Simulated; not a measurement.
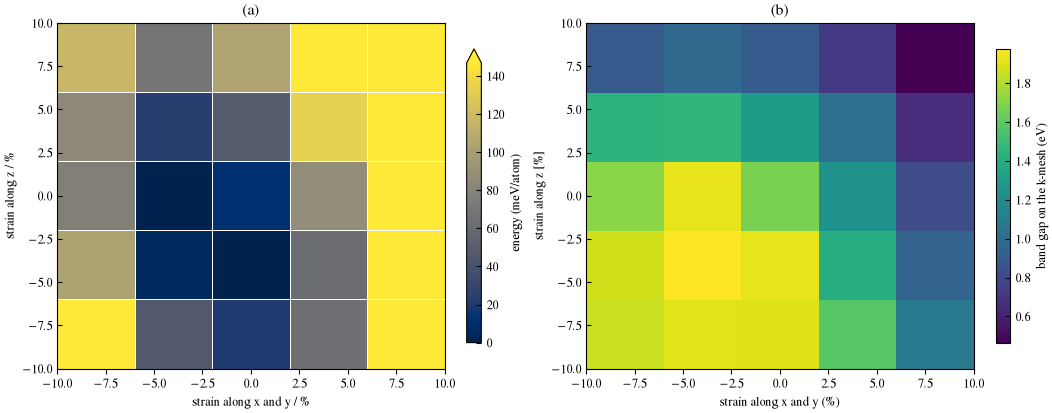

SrMg₂N₂ (P-3m1, No. 164; 5 atoms in the cell). The cell is strained homogeneously, by one strain along x and y and another along z, with fractional coordinates fixed (x along [1 0 0], z along [0 0 1] of the conventional cell). The first coordinate is: strain along x and y; the second: strain along z. Grid: 5 × 5 points. Points are written as (first, second). Energies are in meV/atom, from the lowest grid point. The reference cell is the one listed in the database, not relaxed at this level. Method: DFT LDA, scalar-relativistic, plane waves, PAW. Settings: cutoff 420 eV, k-mesh 9×9×4 in the order of the run's cell vectors, gaussian smearing 0.05 eV, no spin polarisation.

Panel (a) is the energy; panel (b) is the computed band gap on the k-mesh, in eV.

Drawn: one coloured cell a grid point, one colour for all values above the top of the scale.

Question: How does the band gap on the k-mesh vary over the map, and what is it at the lowest grid point?

Answer: It runs from 0.47 eV at (8 %, 8 %) to 1.98 eV at (−4 %, −4 %). At the lowest grid point, (−4 %, 0 %), it is 1.92 eV.
